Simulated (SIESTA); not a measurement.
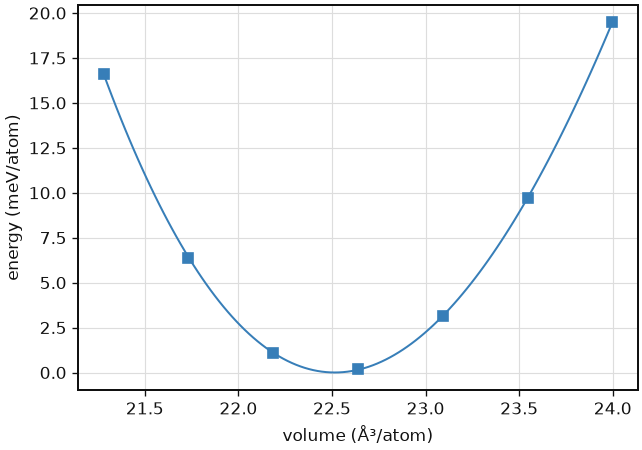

The figure shows the energy against volume.

Method: DFT in numerical atomic orbitals with pseudopotentials, no spin polarisation; energies at scaled volumes of the given cell, shape and fractions fixed, counted from the fit's minimum, third-order Birch-Murnaghan fit (SIESTA 5.4.2). Level: LDA.

**For which of these solids was it computed?**
A. Te₂Pt, P-3m1 (No. 164)
B. TiSi, Cmmm (No. 65)
C. Ge, Fd-3m (No. 227)

C, Ge: energy from 0.17 meV/atom to 19.48 meV/atom, V0 22.52 Å³/atom, B0 71.3 GPa. The others give: Te₂Pt, energy from 0 meV/atom to 101 meV/atom, V0 25.15 Å³/atom, B0 110 GPa; TiSi, energy from 0.41 meV/atom to 77.61 meV/atom, V0 13.86 Å³/atom, B0 153 GPa.

For Ge, limits of the calculation: mulliken charges mean little with such far-reaching orbitals.

For Te₂Pt, limits of the calculation: mulliken charges mean little with such far-reaching orbitals; short basis over semicore shells; spin-orbit coupling left out, heavy elements; the atomic fractions, and in a volume scan the shape, are frozen while scaling, which makes layered, chain and framework solids too stiff.

For TiSi, limits of the calculation: mulliken charges mean little with such far-reaching orbitals; the atomic fractions, and in a volume scan the shape, are frozen while scaling, which makes layered, chain and framework solids too stiff.

Time and hardware: 3 timed runs behind this (LDA equation of state; inputs of 2 to 3 atoms) needed 6.6 to 15 min of wall time each, on one thread of various Arm Neoverse and Intel Xeon processors. The hosts were shared with other jobs.
